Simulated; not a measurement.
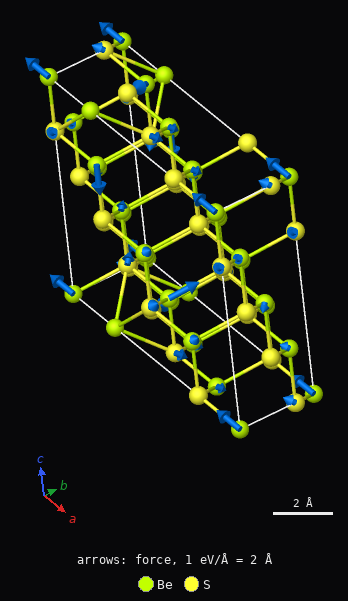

Starting geometry of a defect cell of composition Be₁₇S₁₆ with the computed forces as blue arrows. The picture is a ball-and-stick view of the cell of the calculation, seen slightly off an axis.

Case: Be interstitial, charge +0, atoms relaxed at the host's cell.

Method: DFT PBE, scalar-relativistic, plane waves, PAW.

Input
```yaml
crystal:
  lattice:
    - [4.876118897, 4.876118897, 4.876118897]
    - [-4.876118897, -4.876118897, 4.876118897]
    - [4.876118897, -4.876118897, -4.876118897]
  atoms:
    - { symbol: Be, position: [0.75, 0.25, 0.0] }
    - { symbol: Be, position: [0.0, 0.0, 0.0] }
    - { symbol: Be, position: [0.75, 0.5, 0.75] }
    - { symbol: Be, position: [0.0, 0.25, 0.75] }
    - { symbol: Be, position: [0.25, 0.0, 0.75] }
    - { symbol: Be, position: [0.25, 0.75, 0.0] }
    - { symbol: Be, position: [0.5, 0.5, 0.0] }
    - { symbol: Be, position: [0.75, 0.0, 0.25] }
    - { symbol: Be, position: [0.75, 0.75, 0.5] }
    - { symbol: Be, position: [0.0, 0.5, 0.5] }
    - { symbol: Be, position: [0.25, 0.25, 0.5] }
    - { symbol: Be, position: [0.5, 0.0, 0.5] }
    - { symbol: Be, position: [0.5, 0.75, 0.75] }
    - { symbol: Be, position: [0.0, 0.75, 0.25] }
    - { symbol: Be, position: [0.25, 0.5, 0.25] }
    - { symbol: Be, position: [0.5, 0.25, 0.25] }
    - { symbol: S, position: [0.75, 0.25, 0.75] }
    - { symbol: S, position: [0.0, 0.0, 0.75] }
    - { symbol: S, position: [0.75, 0.5, 0.5] }
    - { symbol: S, position: [0.0, 0.25, 0.5] }
    - { symbol: S, position: [0.25, 0.0, 0.5] }
    - { symbol: S, position: [0.25, 0.75, 0.75] }
    - { symbol: S, position: [0.5, 0.5, 0.75] }
    - { symbol: S, position: [0.75, 0.0, 0.0] }
    - { symbol: S, position: [0.75, 0.75, 0.25] }
    - { symbol: S, position: [0.0, 0.5, 0.25] }
    - { symbol: S, position: [0.25, 0.25, 0.25] }
    - { symbol: S, position: [0.5, 0.0, 0.25] }
    - { symbol: S, position: [0.5, 0.75, 0.5] }
    - { symbol: S, position: [0.0, 0.75, 0.0] }
    - { symbol: S, position: [0.25, 0.5, 0.0] }
    - { symbol: S, position: [0.5, 0.25, 0.0] }
    - { symbol: Be, position: [0.25, 0.0, 0.0] }
  host:
    lattice:
      - [0.0, 2.4380594485, 2.4380594485]
      - [2.4380594485, 0.0, 2.4380594485]
      - [2.4380594485, 2.4380594485, 0.0]
    atoms:
      - { symbol: Be, position: [0.0, 0.0, 0.0] }
      - { symbol: S, position: [0.75, 0.75, 0.75] }
basis:
  ecutwfc: 420
  xc_grid: 2
kpoints:
  mp_grid: { grid: [2, 2, 2], shift: [0.5, 0.5, 0.5] }
hamiltonian:
  xc: pbe
scf:
  occupations: { method: gaussian, width: 0.01 }
output:
  forces: true
  stress: false
  eigenvalues: true
  charged_corrections:
    defect_position: [0.25, 0.0, 0.0]
    epsilon: [[7.282, 0.0, 0.0], [0.0, 7.282, 0.0], [0.0, 0.0, 7.282]]
relax:
  adjacent_minimum: "off"
  f_tol: 0.025
  max_steps: 45
```

Launched with:
```bash
dft run input.yaml --threads 4 --pin off --max-ram 6144MiB --backend cpu --events-out ev --progress --plain --runs-dir out
```

### Is this structure relaxed? If not, where do the atoms go?

It isn't relaxed: the largest force vector, on Be atoms, is 0.60 eV/Å. The atoms end up moving mostly along the starting forces (cosine between the two patterns 0.96). The largest moves, 0.067 Å, are those of Be2, Be5, Be6 and Be16. Be2 goes along −a. By element the largest moves are Be 0.067 Å, S 0.035 Å. The lattice vectors keep their values. Near-neighbour distances that change, for instance: Be16–S27 2.111 → 2.151 Å, Be16–S19 2.111 → 2.080 Å, S18–Be33 2.438 → 2.468 Å, Be10–S20 2.111 → 2.095 Å. Among the angles between lasting bonds that change: Be2–S27–Be16 109.5° → 111.5°. The energy falls by 0.143 eV per cell of the calculation in 2 accepted moves (3 points after the start). The largest force component goes from 0.35 to 0.017 eV/Å. 1 step only repeated the SCF at the same geometry.

Limits of the set-up: the periodic images lie only 8.4 Å apart, so the values are limited by the cell's size.

The PBE relaxation behind this (33 atoms in its input) took 14 s on 4 threads of Arm Neoverse V1, with a peak memory of 0.77 GiB. The machine was shared, and the program was a development build.
